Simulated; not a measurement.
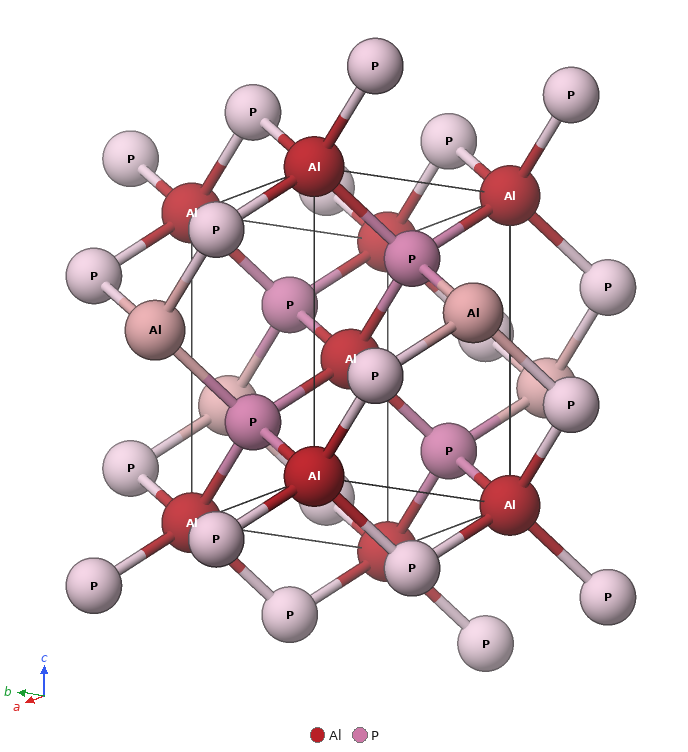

Crystal structure, ball-and-stick style, seen from a general direction. The frame is the conventional unit cell; atoms at its boundary are shown with their periodic copies. Outside the box, the atoms bonded to those within are drawn, in fainter colours.

This is AlP. Space group I-4m2 (No. 119), lattice body-centred tetragonal. One cell contains 2 Al, 2 P, 4 atoms in all. Each Al has four P in a tetrahedral arrangement. P is linked to four Al in a tetrahedral arrangement. The bonds build a three-dimensional framework.

The structure was taken from a structure as deposited in the Crystallography Open Database. The cell was then strained or its atoms displaced on purpose. It went into a calculation with the program.

At this level of theory the cell isn't at rest (stretched, at -6 GPa), so its distances can differ from those at equilibrium, the more so the softer the solid.

Cost: the PBE single point behind this (2 atoms in its input) took 1.6 s of wall time on one thread (processor not recorded). The program was a development build.
